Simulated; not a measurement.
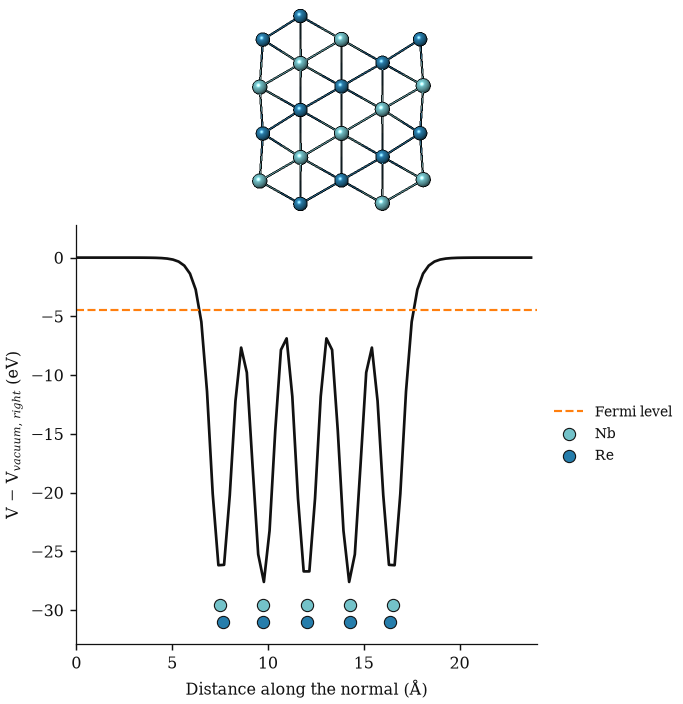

Plane-averaged electrostatic potential energy of an electron across the slab; circles at the bottom mark the heights of the atoms (positions after relaxation). The structure is drawn too. System: a (111) slab cut from NbRe (Cmmm), ended by NbRe planes, 10 atoms in the cell. DFT PBE, scalar-relativistic, plane waves, PAW, no spin polarisation, 13×7×1 k mesh, Gaussian smearing of 0.1 eV.

The work function is 4.48 eV, the same on both faces. The two vacuum levels agree, so the slab has no net dipole along its normal. The outermost atoms are 9.1 Å apart, which leaves 15.0 Å of vacuum in a cell 24.0 Å high.

Spin-orbit coupling is left out, which matters for Re.

Timing: the PBE relaxation behind this (10 atoms in its input) needed 2.8 min on 4 threads of Arm Neoverse V2, with a peak memory of 1.4 GiB. The host was shared, and the program was a development build.
